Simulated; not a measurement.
## Electronic structure of TaSe$_{2}$ in real space

```
CELL_PARAMETERS angstrom
3.47123 0.00000 0.00000
-1.73562 3.00618 0.00000
0.00000 0.00000 21.29060
ATOMIC_POSITIONS crystal
Ta 0.00000 0.00000 0.00010
Ta 0.66667 0.33333 0.33343
Ta 0.33333 0.66667 0.66676
Se 0.00000 0.00000 0.25474
Se 0.66667 0.33333 0.58807
Se 0.33333 0.66667 0.92140
Se 0.33333 0.66667 0.07883
Se 0.00000 0.00000 0.41217
Se 0.66667 0.33333 0.74550
```

Space group R3m; a cell that goes back to a database of computed crystals (as listed there, or changed since), not necessarily the ambient phase; started from the database_160 prototype, which need not be the ambient phase; computed without spin polarisation.

These are results of DFT PBE, scalar-relativistic, plane waves, PAW, not measurements.

The density is the valence pseudo-density of a PAW calculation; it isn't the true density close to the nuclei.

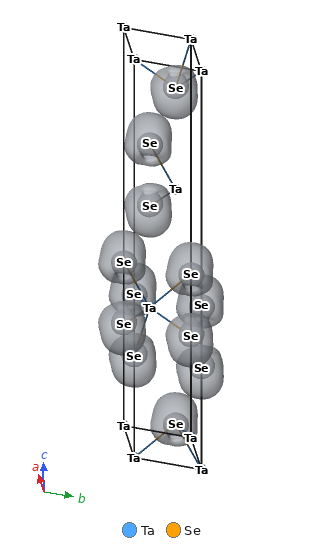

Figure 1. Isosurface of the electron localisation function at 0.7 (grey), seen at an oblique angle. Core shells and regions of very low density are left out. Sticks mark near contacts.

What do the ELF domains correspond to?

Answer. The surface consists of six regions wrapped around Se (the valence shell of each), counted in one cell of 9 atoms. Any copies at cell faces, edges or corners count once. Along the contacts the grid gives the following. Ta–Se (2.61 Å): the ELF is about 0.55 at the midpoint.

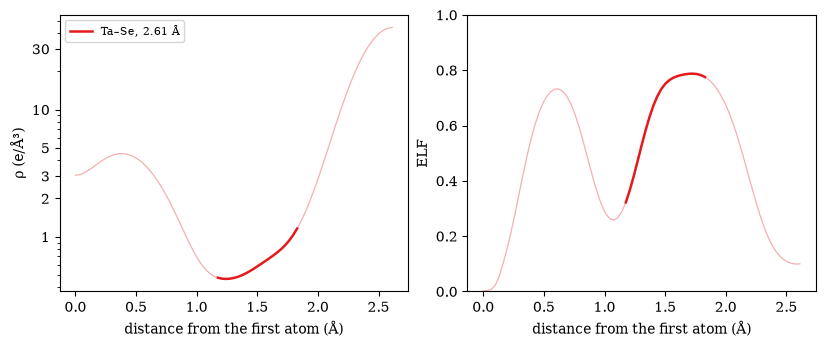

Figure 2. Valence electron density and ELF along straight lines between neighbouring atoms. Thin, pale parts lie inside the atomic spheres.

What can be read from the curves?

Answer. Ta–Se (2.61 Å): ρ at the midpoint is about 0.47 e/Å³; the ELF is about 0.55 at the midpoint.

Does the calculation give a band gap?

Answer. It has no gap at the Fermi level in this calculation; for some compounds with open d or f shells that is a failure of the functional, or of the magnetic order tried, and not a property.

The PBE cell relaxation behind this (3 atoms in its input) needed 18 min (wall time) on one thread of Arm Neoverse V2, with a peak memory of 1.2 GiB. Command: `dft run input.yaml --threads 1 --pin off --max-ram 2560MiB --backend cpu --events-out ev --progress --plain --runs-dir out`. The host was shared, so the time is rough. The program was a development build.
